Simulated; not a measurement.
System: K32S16O (cell charge −2, with a compensating background) (cell with a defect).

Input file:

```
crystal:
  lattice:
    - [7.4620771295, 7.4620771295, 7.4620771295]
    - [-7.4620771295, 7.4620771295, -7.4620771295]
    - [-7.4620771295, -7.4620771295, 7.4620771295]
  atoms:
    - { symbol: K, position: [0.7333305176, 0.0040492262, 0.0040492262] }
    - { symbol: K, position: [0.7495363794, 0.7484913899, 0.2496950955] }
    - { symbol: K, position: [-0.0012037056, 0.7503049045, -0.0001587161] }
    - { symbol: K, position: [0.7512212857, 0.4987361115, 0.4987361115] }
    - { symbol: K, position: [0.0012037056, 0.5010449895, 0.2515086101] }
    - { symbol: K, position: [0.2504636206, 0.4989550105, 0.0001587161] }
    - { symbol: K, position: [0.7495363794, 0.2496950955, 0.7484913899] }
    - { symbol: K, position: [0.0012037056, 0.2515086101, 0.5010449895] }
    - { symbol: K, position: [0.2487787143, 0.2475148258, 0.2475148258] }
    - { symbol: K, position: [0.5, 0.2292812915, -0.0040492262] }
    - { symbol: K, position: [-0.0012037056, -0.0001587161, 0.7503049045] }
    - { symbol: K, position: [0.2504636206, 0.0001587161, 0.4989550105] }
    - { symbol: K, position: [0.5, -0.0040492262, 0.2292812915] }
    - { symbol: K, position: [0.2666694824, 0.7707187085, 0.7707187085] }
    - { symbol: K, position: [0.5, 0.7524851742, 0.5012638885] }
    - { symbol: K, position: [0.5, 0.5012638885, 0.7524851742] }
    - { symbol: K, position: [0.2666694824, -0.0040492262, -0.0040492262] }
    - { symbol: K, position: [0.2504636206, 0.7503049045, 0.2515086101] }
    - { symbol: K, position: [0.5, 0.7707187085, 0.0040492262] }
    - { symbol: K, position: [0.2487787143, 0.5012638885, 0.5012638885] }
    - { symbol: K, position: [0.5, 0.4987361115, 0.2475148258] }
    - { symbol: K, position: [0.7495363794, 0.5010449895, -0.0001587161] }
    - { symbol: K, position: [0.2504636206, 0.2515086101, 0.7503049045] }
    - { symbol: K, position: [0.5, 0.2475148258, 0.4987361115] }
    - { symbol: K, position: [0.7333305176, 0.2292812915, 0.2292812915] }
    - { symbol: K, position: [0.0012037056, 0.2496950955, 0.0001587161] }
    - { symbol: K, position: [0.5, 0.0040492262, 0.7707187085] }
    - { symbol: K, position: [0.7495363794, -0.0001587161, 0.5010449895] }
    - { symbol: K, position: [0.0012037056, 0.0001587161, 0.2496950955] }
    - { symbol: K, position: [0.7512212857, 0.7524851742, 0.7524851742] }
    - { symbol: K, position: [-0.0012037056, 0.7484913899, 0.4989550105] }
    - { symbol: K, position: [-0.0012037056, 0.4989550105, 0.7484913899] }
    - { symbol: S, position: [0.5, 0.7470128002, 0.7470128002] }
    - { symbol: S, position: [0.5, 0.5, 0.0] }
    - { symbol: S, position: [0.7477784895, 0.5, 0.7477784895] }
    - { symbol: S, position: [0.5, 0.2529871998, 0.2529871998] }
    - { symbol: S, position: [0.7622417903, 0.2622417903, 0.0] }
    - { symbol: S, position: [0.0, 0.25, 0.75] }
    - { symbol: S, position: [0.5, 0.0, 0.5] }
    - { symbol: S, position: [0.7622417903, 0.0, 0.2622417903] }
    - { symbol: S, position: [0.0, 0.0, 0.0] }
    - { symbol: S, position: [0.2377582097, 0.0, 0.7377582097] }
    - { symbol: S, position: [0.7477784895, 0.7477784895, 0.5] }
    - { symbol: S, position: [0.0, 0.75, 0.25] }
    - { symbol: S, position: [0.2377582097, 0.7377582097, 0.0] }
    - { symbol: S, position: [0.0, 0.5, 0.5] }
    - { symbol: S, position: [0.2522215105, 0.5, 0.2522215105] }
    - { symbol: S, position: [0.2522215105, 0.2522215105, 0.5] }
    - { symbol: O, position: [0.5, 0.0, 0.0] }
  host:
    lattice:
      - [0.0, 3.7310385647, 3.7310385647]
      - [3.7310385647, 0.0, 3.7310385647]
      - [3.7310385647, 3.7310385647, 0.0]
    atoms:
      - { symbol: K, position: [0.75, 0.75, 0.75] }
      - { symbol: K, position: [0.25, 0.25, 0.25] }
      - { symbol: S, position: [0.0, 0.0, 0.0] }
total_charge: -2
basis:
  ecutwfc: 420
  xc_grid: 2
kpoints:
  mp_grid: { grid: [2, 2, 2], shift: [0.5, 0.5, 0.5] }
hamiltonian:
  xc: pbe
scf:
  occupations: { method: gaussian, width: 0.01 }
output:
  forces: true
  stress: false
  eigenvalues: true
  charged_corrections:
    defect_position: [0.5, 0.0, 0.0]
    epsilon: [[6.3831, 0.0, 0.0], [0.0, 6.3831, 0.0], [0.0, 0.0, 6.3831]]
  write_density: true
  write_potential: true
  elf: true
  volumetric_format: npy
relax:
  adjacent_minimum: "off"
  f_tol: 0.025
  max_steps: 45
```

Launched as:

```sh
dft run input.yaml --threads 4 --pin off --max-ram 6144MiB --backend cpu --events-out ev --progress --plain --runs-dir out
```

The fields are those of the relaxed geometry.

All numbers below come from DFT PBE, scalar-relativistic, plane waves, PAW.

### What can the converged valence pseudo-density and electron localisation function tell about the bonding?

K–O (2.81 Å): ρ is about 0.12 e/Å³ halfway; the ELF is about 0.05 at the midpoint: a closed-shell, largely ionic contact.
K–S (3.12 Å): ρ is about 0.12 e/Å³ halfway; the ELF peaks at about 0.85 in the valence shell of S, 0.9 Å from its nucleus, and drops to about 0.05 between the two atoms; an ionic contact with no shared pair.
K–S (3.21 Å): ρ at the midpoint is about 0.11 e/Å³; the ELF peaks at about 0.85 in the valence shell of S, 0.9 Å from its nucleus, and drops to about 0.05 between the two atoms; a largely ionic contact.
K–S (3.26 Å): ρ is about 0.1 e/Å³ halfway, with its minimum of 0.09 e/Å³ about 1.5 Å from K; the ELF peaks at about 0.85 in the valence shell of S, 0.9 Å from its nucleus, and drops to about 0.05 between the two atoms: a closed-shell, largely ionic contact.

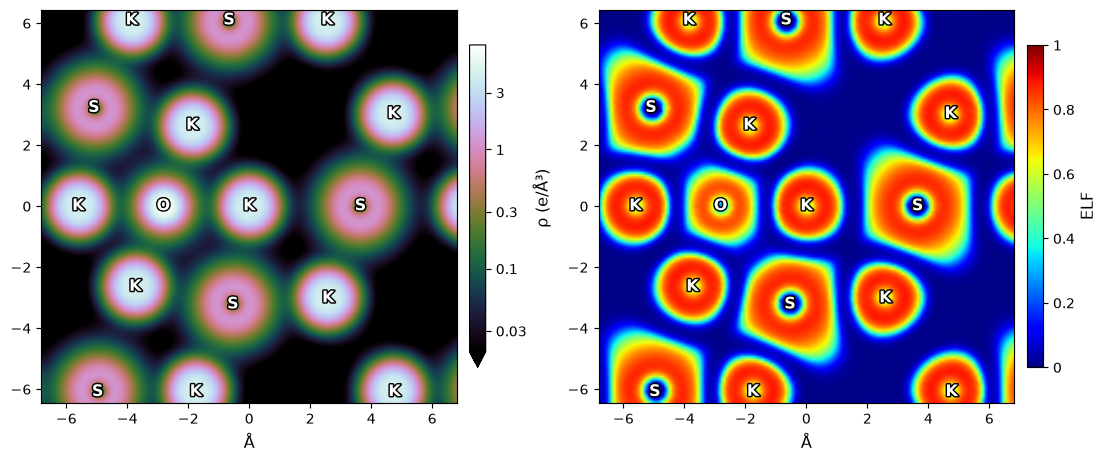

Computed valence pseudo-density and electron localisation function on the (011̄) plane of the calculation cell, in this order. 

Timing: the PBE relaxation behind this (49 atoms in its input) needed 2.9 min (wall time) on 4 threads of Arm Neoverse V1, with a peak memory of 4.5 GiB. The machine was shared, and the program was a development build.
